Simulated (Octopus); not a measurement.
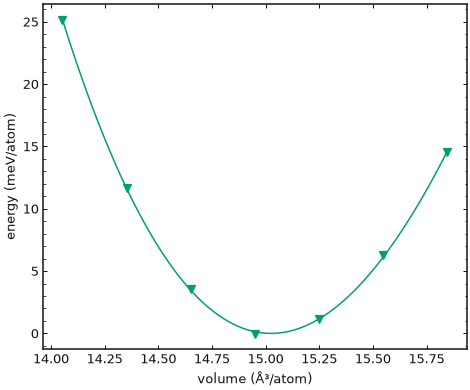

The picture above shows the energy against volume.

How it was computed, with Octopus 16.4: DFT on a real-space grid with pseudopotentials, no spin polarisation; energies at scaled volumes of the given cell, shape and fractions fixed, counted from the fit's minimum, third-order Birch-Murnaghan fit. Level: PBEsol.

> For which of these solids was it computed?
A. Mo, Im-3m (No. 229)
B. Si, I4_1/amd (No. 141)
C. TiAl, Pm-3m (No. 221)

B, Si: energy from −0.02 meV/atom to 25.18 meV/atom, V0 15.03 Å³/atom, B0 114 GPa. The others give: Mo, energy from 0 meV/atom to 114 meV/atom, V0 15.31 Å³/atom, B0 295 GPa; TiAl, energy from 0.44 meV/atom to 35.18 meV/atom, V0 15.7 Å³/atom, B0 120 GPa.

For Si, limits of the calculation: the atomic fractions, and in a volume scan the shape, are frozen while scaling, which makes layered, chain and framework solids too stiff.

Timing: 24 timed runs behind this (PBEsol equation of state) took 3 to 77 min of wall time each (median 6.6 min), on one thread of various Arm Neoverse and Intel Xeon processors. The hosts were shared with other jobs, which can slow a run.
